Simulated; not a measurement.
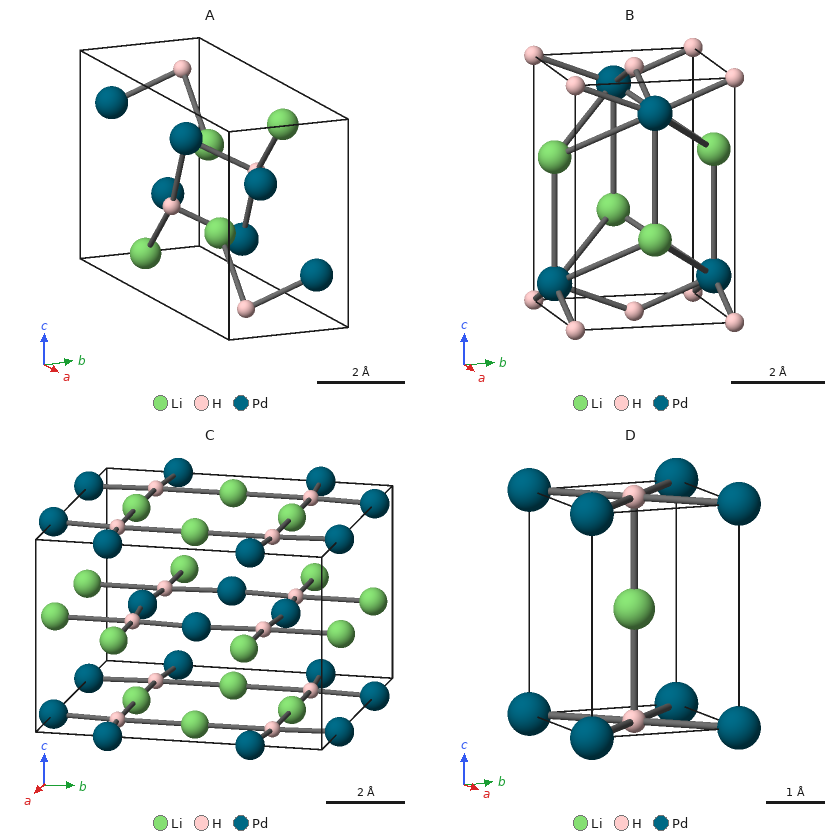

Four structures of LiHPd, each relaxed to rest (conventional cells in solid outline, small ones repeated, each panel with its own scale). Method: DFT PBE, scalar-relativistic, plane waves, PAW, without spin polarisation.

**What are the structures shown?**

A: 12 atoms a cell on a primitive orthorhombic lattice, Pnma; B: PbFCl type, P4/nmm; C: 24 atoms a cell on a body-centred tetragonal lattice, I4/mmm; D: 3 atoms a cell on a primitive tetragonal lattice, P4/mmm.

**Which of these is lowest in energy, and how far above it do the others lie?**

D, then A (+65 meV/atom), B (+163 meV/atom) and C (+278 meV/atom), energies at zero smearing.

**Collect the results in a table.**

| panel | structure | E − E(lowest) (meV/atom) | volume (Å³/atom) | gap (eV) |
| --- | --- | --- | --- | --- |
| D | P4/mmm | 0 | 10.3 | metal |
| A | Pnma | 65 | 10.7 | metal |
| B | P4/nmm | 163 | 11.5 | metal |
| C | I4/mmm | 278 | 12.6 | metal |

Some of these may be structure types tried for this composition rather than known phases, and the most stable form need not be among them. Gaps are taken on the k-mesh, the band path or extra points of each run.

Time and hardware: 4 timed runs behind this (PBE cell relaxation; inputs of 3 to 12 atoms) needed 45 s to 6 min of wall time each, on one thread of Arm Neoverse V1 (where recorded). Some hosts were shared, so the times are rough. The program was a development build.
